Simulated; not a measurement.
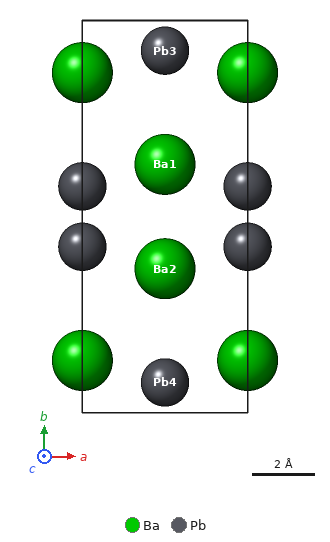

The input geometry (spheres-only view of the cell 2 times as large as that of the calculation, set on its symmetry axes, along the c axis; atoms are numbered from 1 in the order of the input).

Geometry relaxation, with input and output: BaPb

The run: geometry relaxation of BaPb (Cmcm, 4 atoms in the cell). Method and program: DFT PBE, scalar-relativistic, plane waves, PAW.

The structure derives from a Materials Project entry. It belongs to a series of runs on one base structure; here: input drawn at random.

### Input
```yaml
crystal:
  lattice:
    - [2.6939835951, -6.3941090048, 0.0]
    - [2.6939835951, 6.3941090048, 0.0]
    - [0.0, 0.0, 4.89468292]
  atoms:
    - { symbol: Ba, position: [0.86697272, 0.13302728, 0.75] }
    - { symbol: Ba, position: [0.13302728, 0.86697272, 0.25] }
    - { symbol: Pb, position: [0.57702926, 0.42297074, 0.75] }
    - { symbol: Pb, position: [0.42297074, 0.57702926, 0.25] }
basis: {}
kpoints:
  mp_grid: { grid: [4, 4, 4] }
hamiltonian:
  xc: pbe
scf:
  occupations: { method: gaussian, width: 0.1 }
  max_iter: 58
output:
  forces: true
  stress: true
  eigenvalues: true
relax:
  adjacent_minimum: "off"
  f_tol: 0.02
elastic: {}
```

Machine: 1 CPU thread, shared host.

Command:
```bash
dft run input.yaml --threads 1 --pin off --max-ram 1331MiB --backend cpu --events-out ev --progress --plain --runs-dir out
```

### Log
```
Error: YAML parse error: relax, elastic: an input makes one kind of run: give each of these sections an input of its own (the manual's quickstart, § A run on a saved structure, says how one follows another)
```

### Outcome

| quantity | value |
| --- | --- |
| outcome | refused by the program |
| space group (tolerance 0.01 Å) | Cmcm (63) |

### Diagnosis

The program refused the input: “YAML parse error: relax, elastic: an input makes one kind of run: give each of these sections an input of its own (the manual's quickstart, § A run on a saved structure, says how one follows another)”

The PBE relaxation behind this (4 atoms in its input) lasted 0.04 s of wall time on one thread (processor not recorded). The program was a development build.
